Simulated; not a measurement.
**Hf3N4: a changed input and its effect**

System: Hf3N4 (7 atoms in the cell).
Method of run A: DFT PBEsol, scalar-relativistic, plane waves, PAW, no spin polarisation.

The structure derives from a Materials Project entry. Text and figures count atoms from 1; the logs count them from 0 in places.

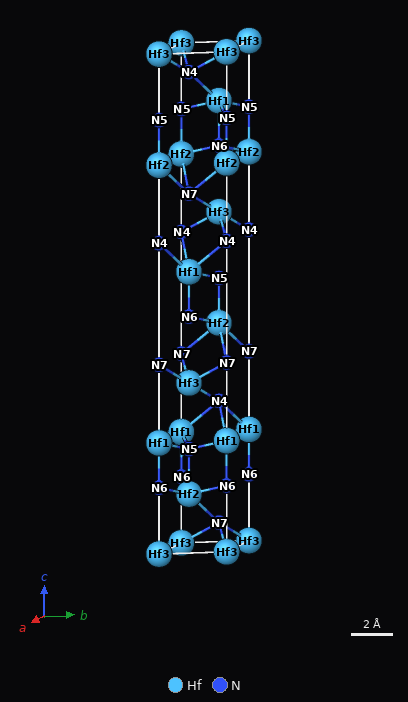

Fig. 1: The input geometry (ball-and-stick view of the cell 3 times as large as that of the calculation, set on its symmetry axes, seen slightly off an axis; atoms are numbered from 1 in the order of the input).

Input, run A:
```yaml
crystal:
  lattice:
    - [1.6922732649, 0.977034425, 8.3155249823]
    - [-1.6922732649, 0.977034425, 8.3155249823]
    - [0.0, -1.9540688501, 8.3155249823]
  atoms:
    - { symbol: Hf, position: [0.2222796609, 0.2222796609, 0.2222796609] }
    - { symbol: Hf, position: [0.7777203391, 0.7777203391, 0.7777203391] }
    - { symbol: Hf, position: [0.0, 0.0, 0.0] }
    - { symbol: "N", position: [0.6216725706, 0.6216725706, 0.6216725706] }
    - { symbol: "N", position: [0.8676170468, 0.8676170468, 0.8676170468] }
    - { symbol: "N", position: [0.1323829532, 0.1323829532, 0.1323829532] }
    - { symbol: "N", position: [0.3783274294, 0.3783274294, 0.3783274294] }
basis:
  ecutwfc: 420
kpoints:
  mp_grid: { grid: [12, 12, 12] }
hamiltonian:
  xc: pbesol
scf:
  occupations: { method: gaussian, width: 0.05 }
output:
  forces: true
  stress: true
  eigenvalues: true
  write_density: true
  write_potential: true
  elf: true
  volumetric_format: npy
```

Command:
```bash
dft run input.yaml --threads 2 --pin off --max-ram 5120MiB --backend cpu --events-out ev --progress --plain --runs-dir out
```

Hardware: 2 threads of Arm Neoverse V2, 24 GiB of memory available, shared host.

Output, shortened to warnings, some set-up lines, iterations and results (run A):
```
Basis set: ecut = 420 eV, 1611 PW (Γ), FFT grids on a1−a2, a2, −a2+a3, exchange–correlation on 48×120×48 points (8 copies of the dense FFT grid, shifted against one another)
Symmetry: 12 space group operations
k-points: 189 of 1728
Initial density: superposition of atomic densities (neutral atoms: chi_scale 0, normalization atom), corrected by the library's trained network
[...]
SCF iter   1: F=—  HF=-48319.678040 eV  |F-HF|=—  |Δ(HF+E_count)|=         —  Δρ=1.17e-2  dr2=1.31e-1  ethr=1.77e-3  ⟨swp⟩=4.9  Hψ=33831  notcnv=0  defer=166
SCF iter   2: F=—  HF=-48319.649586 eV  |F-HF|=—  |Δ(HF+E_count)|=   2.85e-2  Δρ=2.65e-3  dr2=8.63e-3  ethr=1.34e-4  ⟨swp⟩=2.0  Hψ=17580  notcnv=0  defer=558
SCF iter   3: F=—  HF=-48319.648602 eV  |F-HF|=—  |Δ(HF+E_count)|=   9.84e-4  Δρ=1.39e-3  dr2=2.37e-3  ethr=8.81e-6  ⟨swp⟩=2.1  Hψ=12531  notcnv=0  defer=558
SCF iter   4: F=—  HF=-48319.648360 eV  |F-HF|=—  |Δ(HF+E_count)|=   2.42e-4  Δρ=5.12e-4  dr2=1.97e-4  ethr=2.41e-6  ⟨swp⟩=2.0  Hψ=16817  notcnv=0  defer=558
SCF iter   5: F=—  HF=-48319.648259 eV  |F-HF|=—  |Δ(HF+E_count)|=   1.01e-4  Δρ=2.17e-4  dr2=4.20e-5  ethr=2.01e-7  ⟨swp⟩=2.0  Hψ=19853  notcnv=0  defer=558
SCF iter   6: F=—  HF=-48319.648249 eV  |F-HF|=—  |Δ(HF+E_count)|=   1.06e-5  Δρ=8.30e-5  dr2=7.72e-6  ethr=4.28e-8  ⟨swp⟩=2.0  Hψ=19433  notcnv=0  defer=558
SCF iter   7: F=—  HF=-48319.648247 eV  |F-HF|=—  |Δ(HF+E_count)|=   1.89e-6  Δρ=2.92e-5  dr2=7.20e-7  ethr=7.88e-9  ⟨swp⟩=2.0  Hψ=17517  notcnv=0  defer=558
SCF iter   8: F=-48319.648247 eV  HF=-48319.648247 eV  |F-HF|=1.90e-8  |Δ(HF+E_count)|=   9.40e-8  Δρ=1.03e-5  dr2=8.99e-8  ethr=1.02e-10  ⟨swp⟩=13.2  Hψ=78896  notcnv=0
SCF 1 converged in 8 iterations: F = -48319.648247 eV  dr2 = 8.99e-8
  Residual-converged pass: ⟨swp⟩=1.0  Hψ=11908  notcnv=0  max |occ|·‖R‖ = 7.1e-9 eV (tolerance 1.0e-8 eV)  dr2=8.99e-8  dr2_onsite=3.15e-8  max |Δocc| = 2.0e-54
SCF converged after 8 iterations
Free energy (F): -48319.648247 eV
Harris-Foulkes:  -48319.648247 eV  (|F-HF|=1.90e-8)
Internal energy: -48319.648247 eV  (E = F + TS)
E sigma→0 (E₀):  -48319.648247 eV
Fermi energy:    19.755611 eV
--- Per-component energies (eV) ---
  E_band       = 284.935651
  E_kinetic    = 1793.500066
  E_local      = -15702.812670  (includes V_loc(G=0)·N_el)
  E_nonlocal   = -3529.133729
  E_hartree    = 7323.177205
  E_xc         = -1133.761124
  E_vxc        = -1105.495116  (∫ρ·V_xc dr)
  E_paw        = -20911.936938  (= ΣΔE_a)
  E_vpaw       = 4182.531257  (= ΣTr[D̂ρ^β])
  E_aug_tail   = 0.000375  (compensation charges beyond the density's cutoff)
  E_ewald      = -16162.547101
  E_core_change = 3.865670  (= ΣΔE_core)
  E_smearing   = -0.000000  (= −TS)
  E_closure    = 0.000000  (closes the sum)
  Σ components = -48319.648247   (vs F -48319.648247, Δ=0.00e0)
--- Forces (eV/Å), atoms counted from 1 ---
  atom   1  Hf     0.00000000     0.00000000    -0.00012100
  atom   2  Hf     0.00000000    -0.00000000     0.00012100
  atom   3  Hf     0.00000000     0.00000000     0.00000000
  atom   4  N      0.00000000    -0.00000000     0.00004711
  atom   5  N      0.00000000    -0.00000000     0.00023186
  atom   6  N      0.00000000     0.00000000    -0.00023186
  atom   7  N      0.00000000     0.00000000    -0.00004711
  max |Σ_I F_I| component: 1.36e-20 eV/Å
--- Stress (GPa, compression-positive) ---
       -0.000445       0.000000       0.000000
        0.000000      -0.000445       0.000000
        0.000000       0.000000      -0.003032
  P = ⅓ Tr σ = -0.0013 GPa (-0.013 kbar)
```

The input of run B differs as follows (lines with − go, lines with + come):
```diff
+  hubbard: { sites: [{ species: Hf, l: d, u_eff: 3.0 }], double_counting: fll }
+  mixing: { algorithm: msr1, beta: 0.9 }
+  initial_density: { chi_scale: 0.1 }
-  write_density: true
-  write_potential: true
-  elf: true
-  volumetric_format: npy
```

Predict how the results change.

The total energies belong to different models, so their difference says nothing on which is more stable or more accurate. The gap on the mesh goes from 0.98 to 1.20 eV. The pressure goes from 0.00 to 4.85 GPa. The largest force goes from 0.000 to 0.105 eV/Å. The SCF takes 12 iterations against 8. The two runs start from different initial densities, which also moves the count.

Output, shortened to warnings, some set-up lines, iterations and results (run B):
```
Basis set: ecut = 420 eV, 1611 PW (Γ), FFT grids on a1−a3, a2−a3, a3, exchange–correlation on 48×48×120 points (8 copies of the dense FFT grid, shifted against one another)
Symmetry: 12 space group operations
k-points: 189 of 1728
Initial density: superposition of atomic densities (chi_scale 0.1, normalization cell, long waves kept (reshape's long-wave potential 0.24 eV rms))
[...]
SCF iter   1: F=—  HF=-48313.015182 eV  |F-HF|=—  |Δ(HF+E_count)|=         —  Δρ=9.34e-2  dr2=7.97e0  ethr=3.10e-3  ⟨swp⟩=4.8  Hψ=32793  notcnv=0  defer=95
SCF iter   2: F=—  HF=-48312.093100 eV  |F-HF|=—  |Δ(HF+E_count)|=   9.22e-1  Δρ=7.38e-2  dr2=3.80e0  ethr=3.10e-3  ⟨swp⟩=3.1  Hψ=22578  notcnv=0  defer=515
SCF iter   3: F=—  HF=-48311.304196 eV  |F-HF|=—  |Δ(HF+E_count)|=   7.89e-1  Δρ=1.49e-2  dr2=1.84e-1  ethr=3.10e-3  ⟨swp⟩=2.5  Hψ=20853  notcnv=0  defer=612
SCF iter   4: F=—  HF=-48311.300520 eV  |F-HF|=—  |Δ(HF+E_count)|=   3.68e-3  Δρ=5.09e-3  dr2=2.23e-2  ethr=1.88e-4  ⟨swp⟩=2.1  Hψ=18953  notcnv=0  defer=626
SCF iter   5: F=—  HF=-48311.268057 eV  |F-HF|=—  |Δ(HF+E_count)|=   3.25e-2  Δρ=2.08e-3  dr2=3.35e-3  ethr=2.27e-5  ⟨swp⟩=2.0  Hψ=21505  notcnv=0  defer=624
SCF iter   6: F=—  HF=-48311.268658 eV  |F-HF|=—  |Δ(HF+E_count)|=   6.02e-4  Δρ=8.71e-4  dr2=7.11e-4  ethr=3.42e-6  ⟨swp⟩=2.0  Hψ=17395  notcnv=0  defer=624
SCF iter   7: F=—  HF=-48311.268652 eV  |F-HF|=—  |Δ(HF+E_count)|=   6.36e-6  Δρ=4.20e-4  dr2=1.55e-4  ethr=7.25e-7  ⟨swp⟩=2.0  Hψ=17520  notcnv=0  defer=624
SCF iter   8: F=—  HF=-48311.268639 eV  |F-HF|=—  |Δ(HF+E_count)|=   1.26e-5  Δρ=1.05e-4  dr2=8.26e-6  ethr=1.58e-7  ⟨swp⟩=2.0  Hψ=17416  notcnv=0  defer=624
SCF iter   9: F=—  HF=-48311.268646 eV  |F-HF|=—  |Δ(HF+E_count)|=   6.40e-6  Δρ=2.52e-5  dr2=5.83e-7  ethr=8.43e-9  ⟨swp⟩=2.0  Hψ=20014  notcnv=0  defer=624
SCF iter  10: F=—  HF=-48311.268645 eV  |F-HF|=—  |Δ(HF+E_count)|=   2.18e-7  Δρ=1.77e-5  dr2=2.48e-7  ethr=1.02e-10  ⟨swp⟩=12.3  Hψ=56035  notcnv=0
SCF iter  11: F=—  HF=-48311.268645 eV  |F-HF|=—  |Δ(HF+E_count)|=   2.41e-7  Δρ=5.73e-6  dr2=3.50e-8  ethr=1.02e-10  ⟨swp⟩=3.0  Hψ=43898  notcnv=0
SCF iter  12: F=-48311.268645 eV  HF=-48311.268645 eV  |F-HF|=8.41e-9  |Δ(HF+E_count)|=   3.17e-8  Δρ=2.81e-6  dr2=6.17e-9  ethr=3.57e-11  ⟨swp⟩=4.5  Hψ=37548  notcnv=0
SCF 1 converged in 12 iterations: F = -48311.268645 eV  dr2 = 6.17e-9
SCF converged after 12 iterations
Free energy (F): -48311.268645 eV
Harris-Foulkes:  -48311.268645 eV  (|F-HF|=8.41e-9)
Internal energy: -48311.268645 eV  (E = F + TS)
E sigma→0 (E₀):  -48311.268645 eV
Fermi energy:    20.172616 eV
--- Per-component energies (eV) ---
  E_band       = 282.898566
  E_kinetic    = 1794.758253
  E_local      = -15696.333359  (includes V_loc(G=0)·N_el)
  E_nonlocal   = -3528.242705
  E_hartree    = 7315.943568
  E_xc         = -1134.465197
  E_vxc        = -1106.265927  (∫ρ·V_xc dr)
  E_hubbard    = 8.212343  (on-site DFT+U / exact-exchange correction)
  E_vhub       = 5.349885  (the Hubbard potential's part of the band-sum identity)
  E_paw        = -20912.460496  (= ΣΔE_a)
  E_vpaw       = 4181.742938  (= ΣTr[D̂ρ^β])
  E_aug_tail   = 0.000379  (compensation charges beyond the density's cutoff)
  E_ewald      = -16162.547101
  E_core_change = 3.865670  (= ΣΔE_core)
  E_smearing   = -0.000000  (= −TS)
  E_closure    = 0.000000  (closes the sum)
  Σ components = -48311.268645   (vs F -48311.268645, Δ=0.00e0)
--- Forces (eV/Å), atoms counted from 1 ---
  atom   1  Hf     0.00000000     0.00000000    -0.10545793
  atom   2  Hf     0.00000000    -0.00000000     0.10545793
  atom   3  Hf    -0.00000000     0.00000000     0.00000000
  atom   4  N      0.00000000    -0.00000000     0.01258087
  atom   5  N      0.00000000    -0.00000000     0.01658722
  atom   6  N      0.00000000     0.00000000    -0.01658722
  atom   7  N      0.00000000     0.00000000    -0.01258087
  max |Σ_I F_I| component: 2.78e-17 eV/Å
--- Stress (GPa, compression-positive) ---
        5.063093       0.000000       0.000000
        0.000000       5.063093       0.000000
        0.000000       0.000000       4.415890
  P = ⅓ Tr σ = 4.8474 GPa (48.474 kbar)
Occupation matrices written to [file]
```

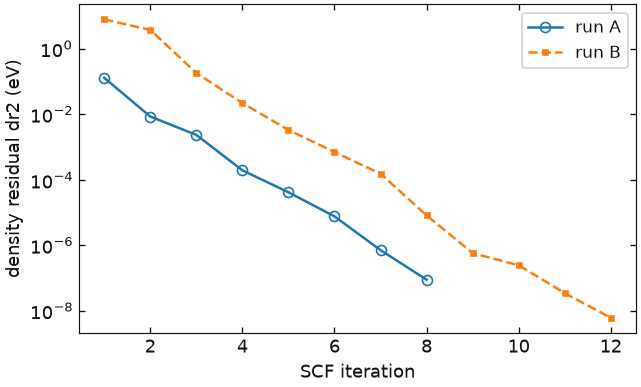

Fig. 2: Convergence of the two runs: density residual dr2 against the SCF iteration. Run A takes 8 iterations in all, and run B takes 12.

The two runs side by side:

```tsv
quantity	run A	run B
outcome	converged	converged
free energy per atom (eV)	−6902.8069	−6901.6098
gap on the mesh (eV)	0.98	1.20
pressure (GPa)	0.00	4.85
largest force (eV/Å)	0.000	0.105
SCF iterations	8	12
irreducible k-points	189	189
plane waves at Γ	1611	1611
wall time (shared host)	36 s	42 s
```

For both runs: Spin–orbit coupling is left out, which matters for Hf.
